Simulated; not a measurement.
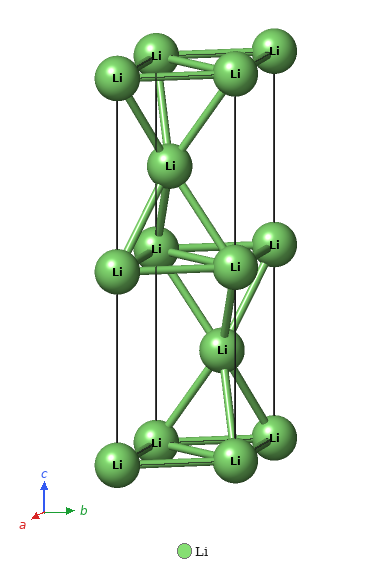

Crystal structure, ball-and-stick style, seen slightly off an axis. The wireframe shows the conventional unit cell.

The lattice constants are a = 2.920 Å, b = 2.920 Å, c = 9.590 Å, α = 90.00°, β = 90.00°, γ = 120.00°.

Sticks join Li–Li up to 3.12 Å (cut-off distances).

Count the atoms in the cell.

Answer. 4 (lithium), counting shared atoms by their share.

Name the space group.

Answer. P6_3/mmc (No. 194), with Li on 2a and Li on 2c.

What structure family is shown?

Answer. Double hexagonal close-packed (α-La type).

How far does the bonding extend?

Answer. The bonds build a three-dimensional framework.

It goes back to a structure listed in the Materials Project. The cell was then strained or its atoms displaced on purpose. It was relaxed at fixed volume with the program, DFT PBE+D3(BJ), scalar-relativistic, plane waves, PAW.

Run time: the PBE+D3(BJ) fixed-volume relaxation behind this (4 atoms in its input) took 12 s (wall time) on one thread of Arm Neoverse V2. The host was shared, and the program was a development build.
